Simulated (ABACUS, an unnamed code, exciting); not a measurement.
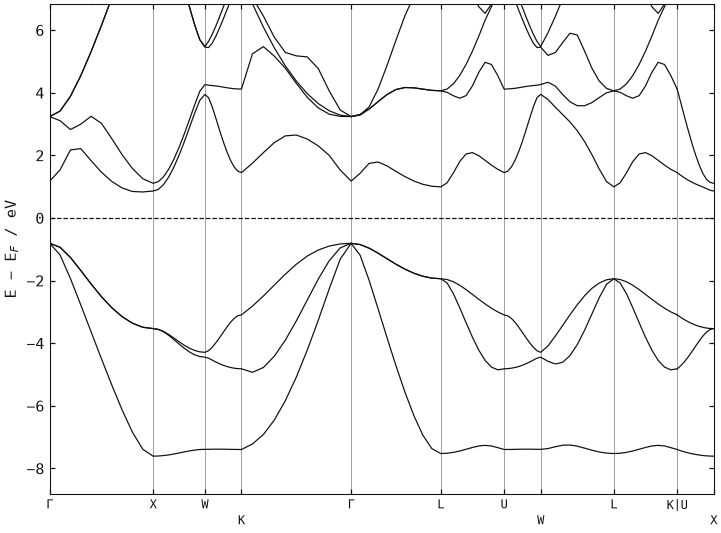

Band structure. Energies are counted from the Fermi level.

Q: Which of these calculations gave it?
A. zincblende GaP, space group F-43m (No. 216), 2 atoms in the primitive cell (cubic a = 5.451 Å); TPSS
B. AuAg, space group R-3m (No. 166), 2 atoms in the primitive cell (a = 2.915 Å, c = 14.192 Å (hexagonal axes)); LDA
C. bcc Bi, space group Im-3m, 1 atom in the primitive cell (cubic a = 3.963 Å); LDA

A: A. A semiconductor. The gap along this path is 1.64 eV and indirect, from the valence-band top at Γ to the conduction-band bottom between Γ and X; the smallest direct gap is 1.99 eV, at Γ. At X the lowest conduction band lies only 0.03 eV higher. Three bands meet at the valence-band top at Γ: it is triply degenerate (spin aside). The top valence band spans 3.5 eV and the lowest conduction band 3.1 eV. A face-centred cubic lattice: the path Γ–X–W–K–Γ–L–U–W–L–K|U–X runs through the special points of its Brillouin zone.

Computed with ABACUS 3.10.1: TPSS, SG15 ONCV 1.2 PBE, no spin polarisation, no spin-orbit coupling, 1279 eV cutoff, Fermi-Dirac smearing of 0.05 eV.

The density is read from an earlier self-consistent run, whose mesh may be coarse. The potentials were made for another functional. Measured GaP has its conduction bottom near X; the order of its valleys hangs on the functional and the volume. LDA, GGA and most meta-GGA functionals understate gaps.

Wall time: LDA band structure in the unnamed code (2 atoms), 1.8 min on one thread of Intel Xeon at 2.5 GHz (Skylake/Cascade Lake). The hosts were shared, and one program was a development build of the unnamed code.
